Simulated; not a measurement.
Start from this file.

```
CELL_PARAMETERS angstrom
6.42439 0.00000 0.00000
0.00000 6.42439 0.00000
0.00000 0.00000 3.71242
ATOMIC_POSITIONS crystal
Si 0.67879 0.67879 0.50000
Si 0.82121 0.82121 0.00000
Si 0.32121 0.67879 0.50000
Si 0.17879 0.82121 0.00000
Si 0.17879 0.17879 0.00000
Si 0.32121 0.32121 0.50000
Si 0.82121 0.17879 0.00000
Si 0.67879 0.32121 0.50000
```

Question: Interpret the file: composition, symmetry and coordination.

Answer: The element is silicon. It belongs to space group I4/mmm (No. 139) and has a body-centred tetragonal lattice. The cell holds eight atoms. Si sits among four Si in a distorted tetrahedral arrangement at 2.26 to 2.30 Å. The bonds build a three-dimensional framework.

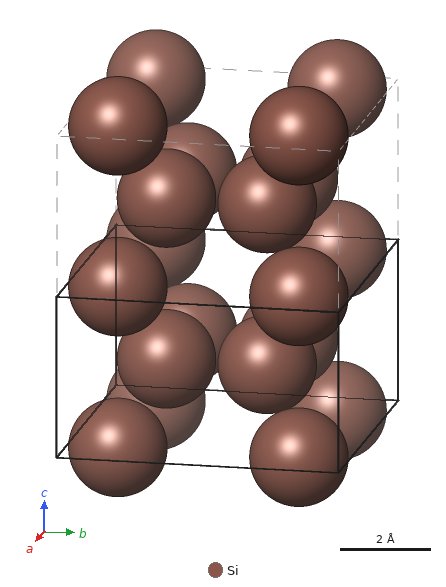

Shown here is a space-filling view of the crystal, taken slightly off an axis. The solid frame is a single conventional unit cell within a 1×1×2 block. Colours: silicon brown.

The structure comes from a structure listed in the Materials Project. Earlier steps of the study may have refined or changed the cell and positions. The program was used for an electronic-structure calculation on it.

The run behind this (4 atoms in its input) took 2.5 min of wall time on one NVIDIA H100 GPU, with 2 threads of AMD EPYC 7R13 (Zen 3). The host was shared with other jobs. The program was a development build.
